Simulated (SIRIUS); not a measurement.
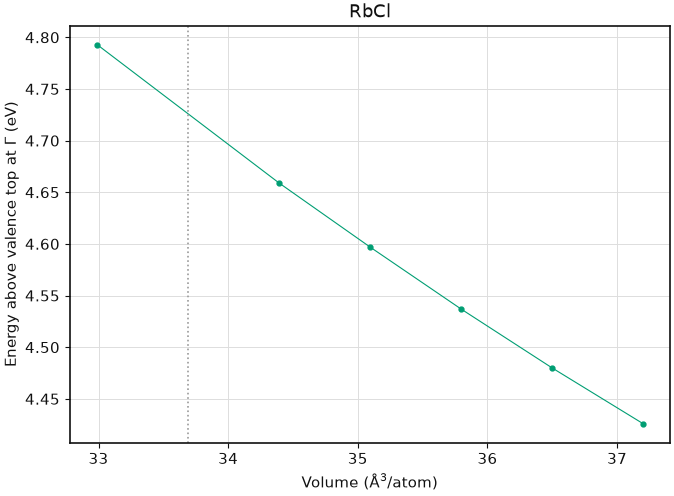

Lowest conduction level at Γ, counted from the valence-band top at Γ. One run is left out (dotted line).

System: rocksalt RbCl, space group Fm-3m, 2 atoms in the primitive cell. The cell is scaled uniformly. Computed with SIRIUS 7.12.0: LDA, all-electron FP-LAPW, no spin polarisation, no spin-orbit coupling, 7×7×7 k mesh, Fermi-Dirac smearing of 0.05 eV.

| volume | Γ (eV) |
| --- | --- |
| 32.99 Å³/atom | 4.79 |
| 34.39 Å³/atom | 4.66 |
| 35.09 Å³/atom | 4.60 |
| 35.80 Å³/atom | 4.54 |
| 36.50 Å³/atom | 4.48 |
| 37.20 Å³/atom | 4.43 |

Estimate the values at 33.69 Å³/atom.

Answer. A fit through the other points against the logarithm of the volume gives 4.72 eV at Γ (a straight line). The run itself gives 4.72 eV, within 0.01 eV of the estimate.

LDA, GGA and most meta-GGA functionals understate gaps.

Wall time of the runs with 2 atoms in the input: LDA equation of state (6 runs), 41 to 44 s each on one thread of Arm Neoverse V2; LDA band structure, 43 s on one thread of Intel Xeon 6975P-C (Granite Rapids). This isn't a like-for-like benchmark. The hosts were shared, so the times are rough.
